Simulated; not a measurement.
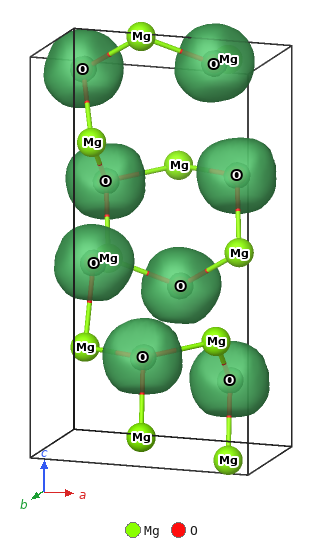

Figure 1: MgO. Isosurface of the ELF at 0.65 (green), seen at an oblique angle. Core shells and regions of very low density are left out. Sticks mark near contacts.

Space group Cc; a point of a scan over the structure, not its minimum; a cell that goes back to a database of computed crystals (as listed there, or changed since), not necessarily the ambient phase; not relaxed (largest force 0.7 eV/Å); PAW files of the earlier set (soft_1).

Method: DFT PBE, scalar-relativistic, plane waves, PAW.

Core electrons are frozen (PAW), and the valence fields are smoothed inside the atomic spheres.

Q: What do the ELF domains correspond to?

A: The ELF exceeds this value in eight regions wrapped around O (the valence shell of each), counted in one cell of 16 atoms. Any copies at cell faces, edges or corners count once. Along the contacts the grid gives the following. Mg–O (1.97 Å): the ELF peaks at about 0.80 in the valence shell of O, 0.7 Å from its nucleus, and is about 0.35 at the midpoint; an ionic contact with no shared pair. Mg–O (2.01 Å): the ELF peaks at about 0.85 in the valence shell of O, 0.7 Å from its nucleus, and is about 0.40 at the midpoint: a closed-shell, largely ionic contact.

Q: Does the calculation make it a metal, or give it a gap?

A: It is gapped, with a Kohn–Sham gap of 3.0 eV on the k-point mesh (the band edges may lie off the mesh, which would make the gap smaller).

The PBE single point behind this (8 atoms in its input) took 54 s on 2 threads of Arm Neoverse N1, with a peak memory of 0.58 GiB. Launch command: `dft run input.yaml --threads 2 --pin off --max-ram 4096MiB --backend cpu --events-out ev --progress --plain --runs-dir out`. The host was shared, and the program was a development build.
